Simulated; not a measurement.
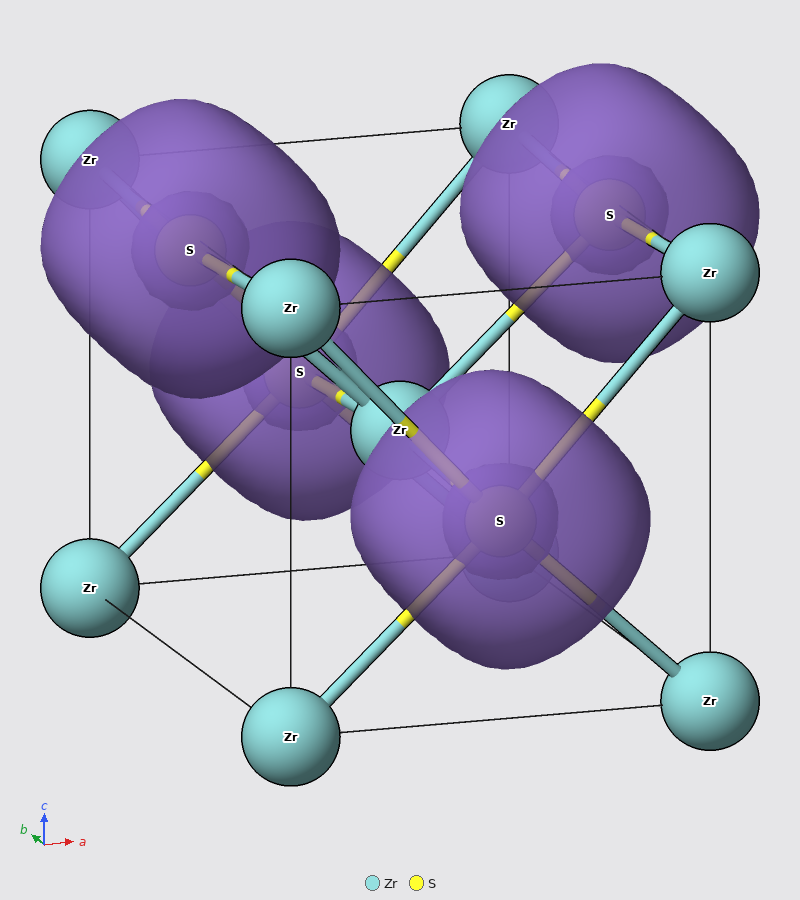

Figure 1: ZrS. Isosurface of the electron localisation function at 0.6 (purple), seen at an oblique angle. Core shells and regions of very low density are left out. Sticks mark near contacts.

Space group Imm2; changed on purpose from its base cell (atom 2 (S) moved by (-0.100, -0.100) A along x and z); not relaxed (largest force 0.7 eV/Å); computed pressure about −5 GPa in this cell.

The calculation used DFT PBEsol, scalar-relativistic, plane waves, PAW.

```yaml
crystal:
  lattice:
    - [2.62500, 0.00000, -2.62500]
    - [0.00000, 5.25000, 0.00000]
    - [2.62500, 0.00000, 2.62500]
  atoms:
    - { symbol: Zr, position: [0.00000, 0.00000, 0.00000] }
    - { symbol: Zr, position: [0.50000, 0.50000, 0.50000] }
    - { symbol: S, position: [0.50000, 0.00000, 0.46190] }
    - { symbol: S, position: [0.00000, 0.50000, 0.96190] }
```

### Identify the bonds, lone pairs and shells in this picture.

The ELF exceeds this value in two regions wrapped around S (the valence shell of each), counted in one cell of 4 atoms. Any copies at cell faces, edges or corners count once.

Values along some short contacts:
Zr–S (2.53 Å): the ELF peaks at about 0.85 in the valence shell of S, 0.8 Å from its nucleus, and is about 0.30 at the midpoint (no shared electron pair shows on this line). Zr–S (2.63 Å): the ELF peaks at about 0.85 in the valence shell of S, 0.8 Å from its nucleus, and is about 0.25 at the midpoint; no shared electron pair shows on this line.

### Does the calculation give a band gap?

It is metallic or semimetallic at this level of theory: no gap opens.

Cost: the PBEsol single point behind this (2 atoms in its input) needed 98 s of wall time on one thread of Intel Xeon at 2.5 GHz (Skylake/Cascade Lake), with a peak memory of 0.7 GiB. Command: `dft run input.yaml --threads 1 --pin off --max-ram 2560MiB --backend cpu --events-out ev --progress --plain --runs-dir out`. The host was shared, so the time is rough. The program was a development build.
